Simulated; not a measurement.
# Calculations on BN

## 1. Vibrations

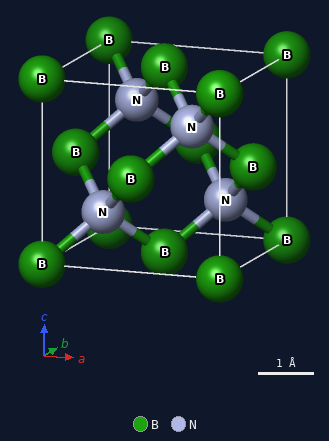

Lattice vibrations of a crystal of BN relaxed at 25 GPa, space group F-43m (No. 216), at the zone centre. A ball-and-stick model of the conventional cell (4 times the calculation's cell), seen slightly off an axis. Lengths and directions refer to the drawn axes.

The calculation used DFT LDA, scalar-relativistic, plane waves, PAW. (plane-wave cutoff 420 eV; k-point mesh 12 × 12 × 12; occupations fixed; target pressure 25 GPa; no spin polarisation)

Frequencies are those without the non-analytic (LO–TO) term.

Question: Give the spectrum at this point.

Answer: The calculation's cell holds 2 atoms, so there are 3 optical modes, in 1 level. The optical modes span T₂. No level is unstable.

```json
{"level": "1", "symmetry": "T₂", "frequency (cm⁻¹)": "1144", "activity": "infrared- and Raman-active"}
```

The displacement patterns (one member of each degenerate set):

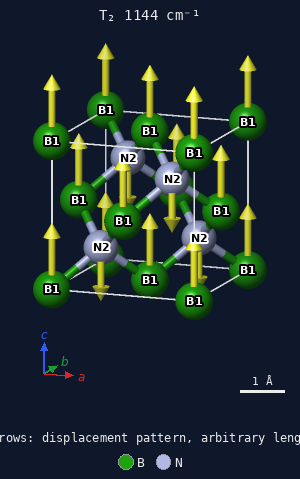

## 2. Vibrations

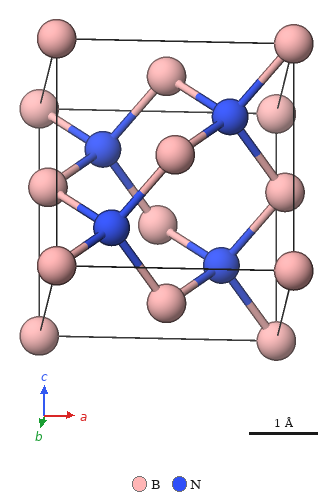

Lattice vibrations of solid BN relaxed at 30 GPa, space group F-43m (No. 216), at the zone centre. The picture is a ball-and-stick view of the conventional cell (4 times the calculation's cell), seen from a free direction. Lengths and directions refer to the drawn axes.

The calculation used DFT PBEsol, scalar-relativistic, plane waves, PAW. Settings: plane-wave cutoff 420 eV; k-point mesh 12 × 12 × 12; occupations fixed; target pressure 30 GPa; no spin polarisation.

Frequencies are those without the non-analytic (LO–TO) term.

### Which optical modes does it have, at what frequencies, and is it stable there?

The calculation's cell holds 2 atoms, so there are 3 optical modes, in 1 level. The optical modes span T₂. No level is unstable.

```json
{"level": "1", "symmetry": "T₂", "frequency (cm⁻¹)": "1138", "activity": "infrared- and Raman-active"}
```

The modes drawn as arrows (one member of each degenerate set):

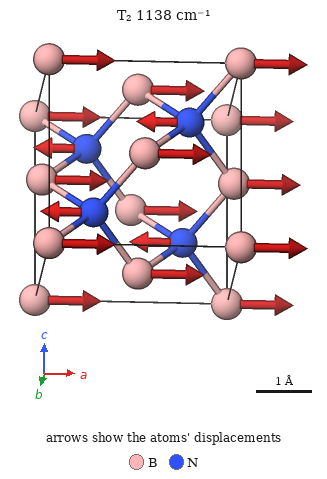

## 3. One mode

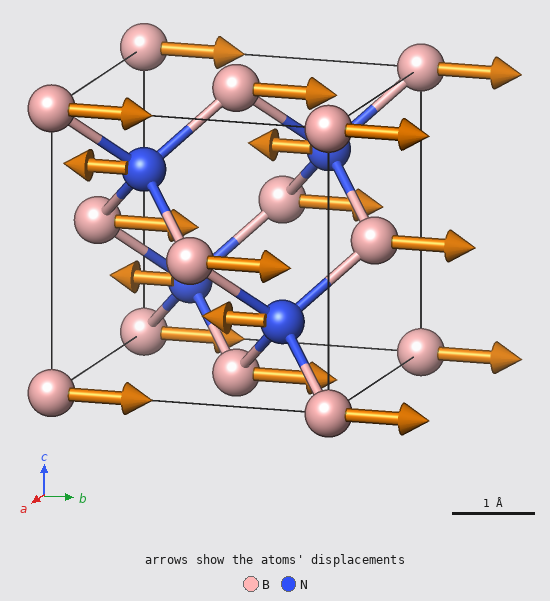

One vibrational mode of solid BN relaxed at 20 GPa at the zone centre. The orange arrows give the relative displacements of the atoms. The picture is a ball-and-stick view of the conventional cell (4 times the calculation's cell), seen slightly off an axis. Lengths and directions refer to the drawn axes.

The calculation used DFT PBE, scalar-relativistic, plane waves, PAW.

The input:
```yaml
crystal:
  lattice:
    - [0.0, 1.7828808593, 1.7828808593]
    - [1.7828808593, 0.0, 1.7828808593]
    - [1.7828808593, 1.7828808593, 0.0]
  atoms:
    - { symbol: B, position: [0.0, 0.0, 0.0] }
    - { symbol: "N", position: [0.75, 0.75, 0.75] }
basis:
  ecutwfc: 420
kpoints:
  mp_grid: { grid: [12, 12, 12] }
hamiltonian:
  xc: pbe
scf:
  occupations: { method: fixed }
output:
  eigenvalues: true
phonons:
  method: dfpt
  dielectric: true
  rigid_motions: translations
  eigenvectors: true
```

Run as
```bash
dft run input.yaml --threads 1 --pin off --max-ram 3072MiB --backend cpu --events-out ev --progress --plain --runs-dir out
```

Frequencies are those without the non-analytic (LO–TO) term.

Give the symmetry, activity and frequency of this mode.

Answer. This is the T₂ mode (triply degenerate; one member of the set is drawn) at 1090 cm⁻¹, the only optical level, infrared- and Raman-active by symmetry. The B sublattice moves against the N sublattice, along b; the kinetic energy is shared as B 56 %, N 44 %. Its infrared intensity is 41 (D/Å)²/amu for the set. The value is the transverse one; the longitudinal partner lies at 1322 cm⁻¹.

## 4. One mode

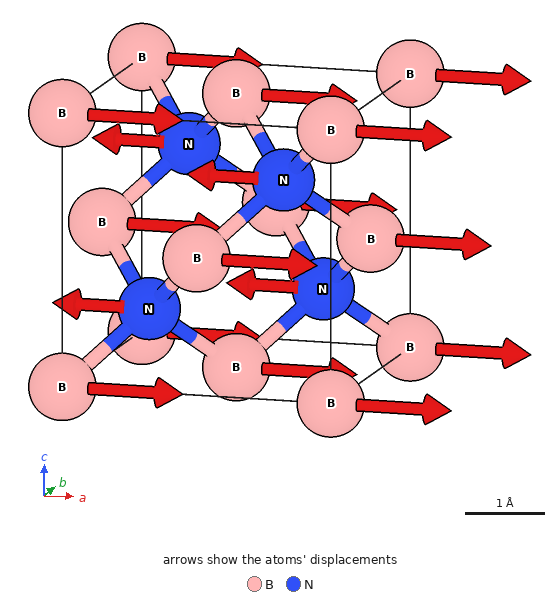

One vibrational mode of crystalline BN relaxed at 12 GPa at the zone centre. The red arrows give the relative displacements of the atoms. Style: ball-and-stick. Shown: the conventional cell (4 times the calculation's cell), slightly off an axis. Lengths and directions refer to the drawn axes.

Level of theory: DFT PBEsol, scalar-relativistic, plane waves, PAW. Settings: plane-wave cutoff 420 eV; k-point mesh 12 × 12 × 12; occupations fixed; target pressure 12 GPa; no spin polarisation.

Frequencies are those without the non-analytic (LO–TO) term.

Q: Describe the mode and give its frequency.

A: This is the T₂ mode (triply degenerate; one member of the set is drawn) at 1085 cm⁻¹, the only optical level, infrared- and Raman-active by symmetry. The B sublattice moves against the N sublattice, along a; the kinetic energy is shared as B 56 %, N 44 %. Its infrared intensity is 40 (D/Å)²/amu for the set. The value is the transverse one; the longitudinal partner lies at 1314 cm⁻¹.

Wall times: PBEsol phonon run (2 runs), 24 s each; LDA phonon run, 25 s; PBE phonon run, 25 s. They ran on one thread of Intel Xeon at 2.5 GHz (Skylake/Cascade Lake). Each time covers all that its run computed. The hosts were shared with other jobs. The program was a development build.
